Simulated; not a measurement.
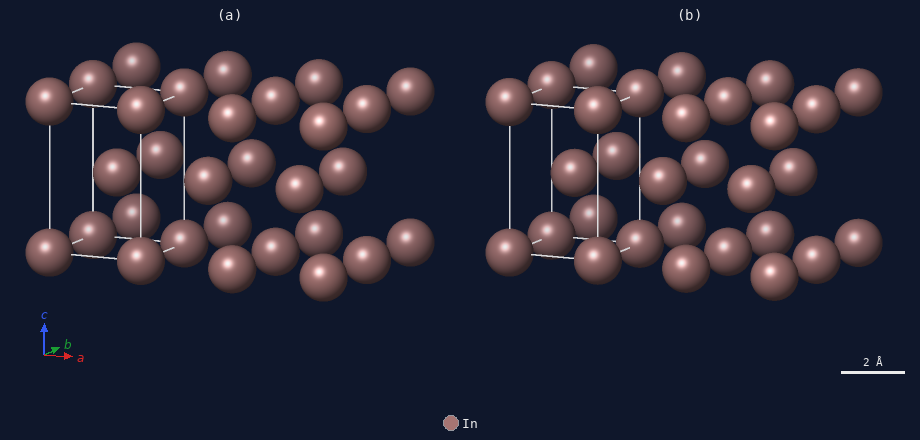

Left: a symmetric starting cell of In. Right: the same structure after one change, at the same scale. A spheres-only model of the conventional cell (2 times the calculation's cell), repeated 3 × 2 × 1 with one cell outlined, seen slightly off an axis. Lengths and directions refer to the drawn axes.

All numbers below come from DFT PBE, scalar-relativistic, plane waves, PAW. (plane-wave cutoff 420 eV; k-point mesh 18 × 18 × 18; occupations gaussian; smearing width 0.1 eV; no spin polarisation)

> What was changed?

The cell is strained by −0.3 % along c and −3.3 % across it (volume −6.8 %), the atoms keeping their fractional coordinates. No relaxation follows. The starting cell wasn't computed here and needn't be at equilibrium, so the pressure needn't be due to the change alone.

> What does the change do?

The pressure is 5.7 GPa (not all of it need come from the change, since the unchanged cell can be under pressure at this level too). The principal stresses (compression positive) are 5.4 GPa along c and 5.8 GPa across it. All forces vanish by symmetry. Some distances before and after: In–In 3.252 → 3.145 Å, In–In 3.378 → 3.321 Å. The space group stays I4/mmm (No. 139).

The PBE single point behind this took 18 s of wall time on one thread (processor not recorded). Launch command: `dft run input.yaml --threads 1 --pin off --max-ram 1331MiB --backend cpu --events-out ev --progress --plain --runs-dir out`. The program was a development build.
